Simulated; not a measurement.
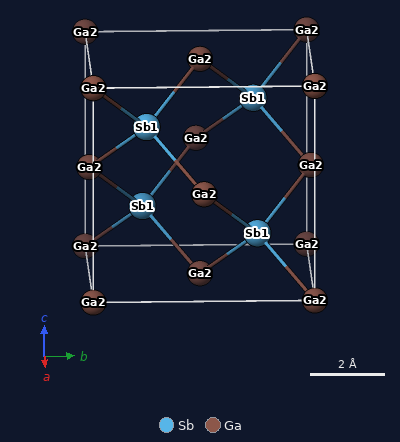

The structure (ball-and-stick view of the cell 4 times as large as that of the calculation, set on its symmetry axes, seen at an oblique angle; atoms are numbered from 1 in the order of the input). Near neighbours in the crystal (not all of them lie inside the picture): Sb has 4 Ga at 2.60 Å; Ga has 4 Sb at 2.60 Å.

# GaSb: a changed input and its effect

System: GaSb (F-43m, 2 atoms in the cell).
Method of run 1: Kohn-Sham DFT of a periodic cell, PBE with D4, unnamed-code PAW, no spin polarisation (unnamed code).

The structure derives from an entry of the Crystallography Open Database. Text and figures count atoms from 1; the logs count them from 0 in places.

The input, run 1:
```yaml
crystal:
  lattice:
    - [0.0, 2.9965539066, 2.9965539066]
    - [2.9965539066, 0.0, 2.9965539066]
    - [2.9965539066, 2.9965539066, 0.0]
  atoms:
    - { symbol: Sb, position: [0.75, 0.75, 0.75] }
    - { symbol: Ga, position: [0.0, 0.0, 0.0] }
hamiltonian:
  xc: pbe
  pseudopotentials: { kind: paw }
  dispersion: d4
kpoints:
  mp_grid: { grid: [8, 8, 8] }
scf:
  occupations: { method: fermi_dirac, width: 0.05 }
output:
  forces: true
  stress: true
  eigenvalues: true
```

Launched with:
```bash
dft run input.yaml --threads 2 --pin off --max-ram 5120MiB --backend cpu --events-out ev --progress --plain --runs-dir out
```

Hardware: 2 threads of Intel Xeon (Sapphire Rapids), 16 GiB of memory available, shared host.

Output, shortened to warnings, some set-up lines, iterations and results (run 1):
```
Basis set: ecut = 420 eV, 1067 PW (Γ), exchange–correlation on 60×60×60 points (8 copies of the dense FFT grid, shifted against one another)
Symmetry: 24 space group operations
k-points: 29 of 512 (time reversal used)
Initial density: superposition of atomic densities (neutral atoms: chi_scale 0, normalization atom), corrected by the library's trained network
[...]
SCF iter   1: F=—  HF=-10268.629073 eV  |F-HF|=—  |Δ(HF+E_count)|=         —  Δρ=1.36e-3  dr2=1.30e-3  ethr=1.77e-3  ⟨swp⟩=6.2  Hψ=2721  notcnv=0
SCF iter   2: F=—  HF=-10268.627593 eV  |F-HF|=—  |Δ(HF+E_count)|=   1.48e-3  Δρ=6.95e-4  dr2=2.47e-4  ethr=4.64e-6  ⟨swp⟩=2.1  Hψ=1097  notcnv=0
SCF iter   3: F=—  HF=-10268.627559 eV  |F-HF|=—  |Δ(HF+E_count)|=   3.38e-5  Δρ=2.50e-4  dr2=3.85e-5  ethr=8.82e-7  ⟨swp⟩=2.0  Hψ=783  notcnv=0
SCF iter   4: F=—  HF=-10268.627588 eV  |F-HF|=—  |Δ(HF+E_count)|=   2.91e-5  Δρ=1.30e-4  dr2=9.88e-6  ethr=1.38e-7  ⟨swp⟩=2.0  Hψ=626  notcnv=0
SCF iter   5: F=—  HF=-10268.627598 eV  |F-HF|=—  |Δ(HF+E_count)|=   9.66e-6  Δρ=4.27e-5  dr2=1.05e-6  ethr=3.53e-8  ⟨swp⟩=2.5  Hψ=753  notcnv=0
SCF iter   6: F=-10268.627598 eV  HF=-10268.627598 eV  |F-HF|=2.30e-8  |Δ(HF+E_count)|=   5.90e-7  Δρ=1.18e-5  dr2=4.43e-8  ethr=3.57e-10  ⟨swp⟩=4.1  Hψ=2271  notcnv=0
SCF 1 converged in 6 iterations: F = -10268.627598 eV  dr2 = 4.43e-8
SCF converged after 6 iterations
Free energy (F): -10268.627598 eV
Harris-Foulkes:  -10268.627598 eV  (|F-HF|=2.30e-8)
Internal energy: -10268.627543 eV  (E = F + TS)
E sigma→0 (E₀):  -10268.627571 eV
Entropy (-TS):   -0.000055 eV (-0.028 meV/atom)
Fermi energy:    8.789425 eV
--- Per-component energies (eV) ---
  E_band       = -241.636109
  E_kinetic    = 324.850364
  E_local      = -3830.230803  (includes V_loc(G=0)·N_el)
  E_nonlocal   = 787.369190
  E_hartree    = 1769.196145
  E_xc         = -208.264784
  E_vxc        = -155.255784  (∫ρ·V_xc dr)
  E_paw        = -6564.754228  (= ΣΔE_a)
  E_vpaw       = -906.749405  (= ΣTr[D̂ρ^β])
  E_aug_tail   = -0.000106  (compensation charges beyond the density's cutoff)
  E_ewald      = -2545.890673
  E_disp       = -0.902647  (pairwise vdW)
  E_smearing   = -0.000055  (= −TS)
  E_closure    = -0.000000  (closes the sum)
  Σ components = -10268.627598   (vs F -10268.627598, Δ=0.00e0)
--- Forces (eV/Å), atoms counted from 1 ---
  atom   1  Sb     0.00000000    -0.00000000     0.00000000
  atom   2  Ga    -0.00000000     0.00000000     0.00000000
  max |Σ_I F_I| component: 3.47e-17 eV/Å
--- Stress (GPa, compression-positive) ---
        3.486938      -0.000000      -0.000000
       -0.000000       3.486938       0.000000
       -0.000000       0.000000       3.486938
  P = ⅓ Tr σ = 3.4869 GPa (34.869 kbar)
```

The input of run 2 differs as follows (lines with − go, lines with + come):
```diff
-  pseudopotentials: { kind: paw }
-  dispersion: d4
+  pseudopotentials: { kind: paw, source: jth }
```

How does run 2 compare with run 1?

The total energies belong to different models, so their difference says nothing on which is more stable or more accurate. The pressure goes from 3.49 to 6.28 GPa. The SCF takes 7 iterations against 6. The default cutoff goes from 420 to 3600 eV with the change. The plane waves at Γ go from 1067 to 26469. The two runs start from different initial densities, which also moves the count.

Output, shortened to warnings, some set-up lines, iterations and results (run 2):
```
Warning: [file] the checks of this Sb dataset prove no rule for summing its radial tables, as where they were carried onto another mesh than they were made on, and Gregory's rule is taken, under which a leading mesh point left out moves its sums only by what lay on the interval it spanned. That does not make them correct, and they differ from Quantum ESPRESSO's on this file; a re-export a …
Warning: [file] the checks of this Ga dataset prove no rule for summing its radial tables, as where they were carried onto another mesh than they were made on, and Gregory's rule is taken, under which a leading mesh point left out moves its sums only by what lay on the interval it spanned. That does not make them correct, and they differ from Quantum ESPRESSO's on this file; a re-export a …
Basis set: ecut = 3600 eV, 26469 PW (Γ), exchange–correlation on 180×180×180 points (8 copies of the dense FFT grid, shifted against one another)
Symmetry: 24 space group operations
k-points: 29 of 512 (time reversal used)
Initial density: superposition of atomic densities (chi_scale 0.1, normalization cell, long waves kept (reshape's long-wave potential 0.00 eV rms))
[...]
SCF iter   1: F=—  HF=-10255.746347 eV  |F-HF|=—  |Δ(HF+E_count)|=         —  Δρ=2.71e-2  dr2=4.06e-1  ethr=3.10e-3  ⟨swp⟩=8.2  Hψ=3386  notcnv=0
SCF iter   2: F=—  HF=-10255.678206 eV  |F-HF|=—  |Δ(HF+E_count)|=   6.81e-2  Δρ=1.24e-2  dr2=7.34e-2  ethr=1.45e-3  ⟨swp⟩=2.0  Hψ=867  notcnv=0
SCF iter   3: F=—  HF=-10255.673669 eV  |F-HF|=—  |Δ(HF+E_count)|=   4.54e-3  Δρ=3.58e-3  dr2=9.75e-3  ethr=2.62e-4  ⟨swp⟩=2.0  Hψ=899  notcnv=0
SCF iter   4: F=—  HF=-10255.669129 eV  |F-HF|=—  |Δ(HF+E_count)|=   4.54e-3  Δρ=6.56e-4  dr2=1.32e-4  ethr=3.48e-5  ⟨swp⟩=2.9  Hψ=1033  notcnv=0
SCF iter   5: F=—  HF=-10255.669199 eV  |F-HF|=—  |Δ(HF+E_count)|=   7.03e-5  Δρ=1.08e-4  dr2=4.20e-6  ethr=4.73e-7  ⟨swp⟩=2.0  Hψ=668  notcnv=0
SCF iter   6: F=—  HF=-10255.669227 eV  |F-HF|=—  |Δ(HF+E_count)|=   2.74e-5  Δρ=1.55e-5  dr2=9.17e-8  ethr=3.57e-10  ⟨swp⟩=6.8  Hψ=3562  notcnv=0
SCF iter   7: F=-10255.669227 eV  HF=-10255.669227 eV  |F-HF|=7.26e-9  |Δ(HF+E_count)|=   1.35e-7  Δρ=4.46e-6  dr2=9.41e-9  ethr=3.27e-10  ⟨swp⟩=3.0  Hψ=2053  notcnv=0
SCF 1 converged in 7 iterations: F = -10255.669227 eV  dr2 = 9.41e-9
SCF converged after 7 iterations
Free energy (F): -10255.669227 eV
Harris-Foulkes:  -10255.669227 eV  (|F-HF|=7.26e-9)
Internal energy: -10255.669170 eV  (E = F + TS)
E sigma→0 (E₀):  -10255.669198 eV
Entropy (-TS):   -0.000057 eV (-0.029 meV/atom)
Fermi energy:    9.266287 eV
--- Per-component energies (eV) ---
  E_band       = -228.547751
  E_kinetic    = 248.125739
  E_local      = -3853.469780  (includes V_loc(G=0)·N_el)
  E_nonlocal   = 873.250545
  E_hartree    = 1432.240275
  E_xc         = -109.635039
  E_vxc        = -130.426915  (∫ρ·V_xc dr)
  E_paw        = -6300.290242  (= ΣΔE_a)
  E_vpaw       = -230.503459  (= ΣTr[D̂ρ^β])
  E_aug_tail   = 0.000005  (compensation charges beyond the density's cutoff)
  E_ewald      = -2545.890673
  E_smearing   = -0.000057  (= −TS)
  E_closure    = -0.000000  (closes the sum)
  Σ components = -10255.669227   (vs F -10255.669227, Δ=0.00e0)
--- Forces (eV/Å), atoms counted from 1 ---
  atom   1  Sb     0.00000000    -0.00000000     0.00000000
  atom   2  Ga    -0.00000000     0.00000000     0.00000000
  max |Σ_I F_I| component: 5.78e-17 eV/Å
--- Stress (GPa, compression-positive) ---
        6.275843      -0.000000      -0.000000
        0.000000       6.275843       0.000000
       -0.000000       0.000000       6.275843
  P = ⅓ Tr σ = 6.2758 GPa (62.758 kbar)
```

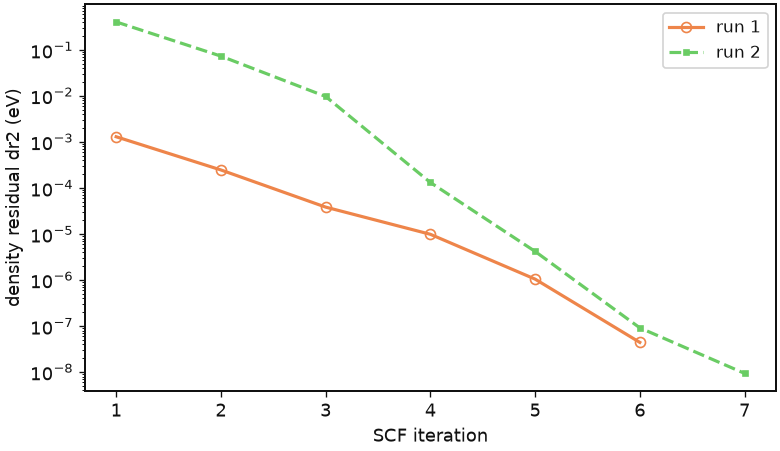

Convergence of the two runs: density residual dr2 against the SCF iteration. Run 1 takes 6 iterations in all, and run 2 takes 7.

The two runs side by side:

| quantity | run 1 | run 2 |
| --- | --- | --- |
| outcome | converged | converged |
| free energy per atom (eV) | −5134.3138 | −5127.8346 |
| gap on the mesh (eV) | 0.48 | 0.48 |
| pressure (GPa) | 3.49 | 6.28 |
| largest force (eV/Å) | 0.000 | 0.000 |
| SCF iterations | 6 | 7 |
| irreducible k-points | 29 | 29 |
| plane waves at Γ | 1067 | 26469 |
| wall time (shared host) | 1.2 s | 28 s |

For run 2: The cell is under a pressure of 6.3 GPa at this level, so it is not at its equilibrium volume.
